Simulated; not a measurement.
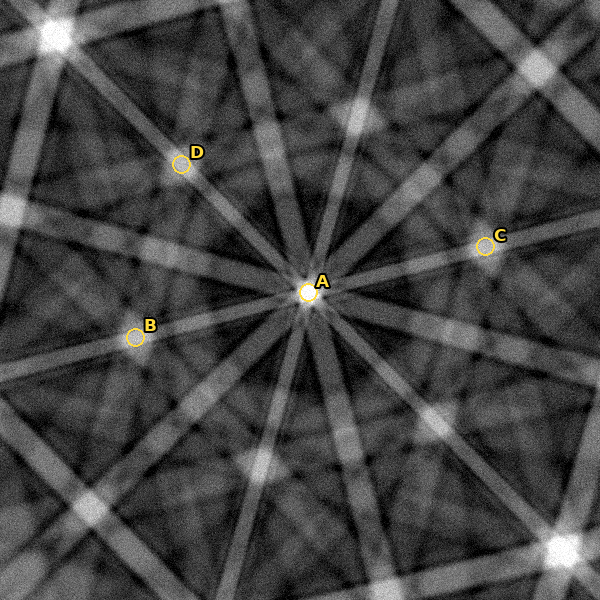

Simulated Kikuchi (electron backscatter) pattern at 20 kV: kinematic bands of width 2θ(Bragg) in gnomonic projection, seen from the camera side; the frame spans ±37° from its centre. Crystal: HfB2, space group P6/mmm (No. 191), a = 3.146 Å, c = 3.485 Å (hexagonal axes). Structure: the geometry relaxed with DFT PBE, scalar-relativistic, plane waves, PAW.

Pole A is [001] and pole B is [102].

> Index the poles C and D.

C is [-102], 24.3° from A and 48.6° from B. D is [0-12], 24.3° from A and 23.7° from B.

> Which band joins A and B, and how wide is it?

It comes from the planes common to both zones. The strongest order is 0 1 0 with d = 2.724 Å, so the band is 2θ = 1.8° wide (λ = 0.0859 Å). Other orders of the same planes (0 2 0) lie on the same centre line with other widths.

The PBE cell relaxation behind this (3 atoms in its input) took 1.7 min of wall time on one thread (processor not recorded). The program was a development build.
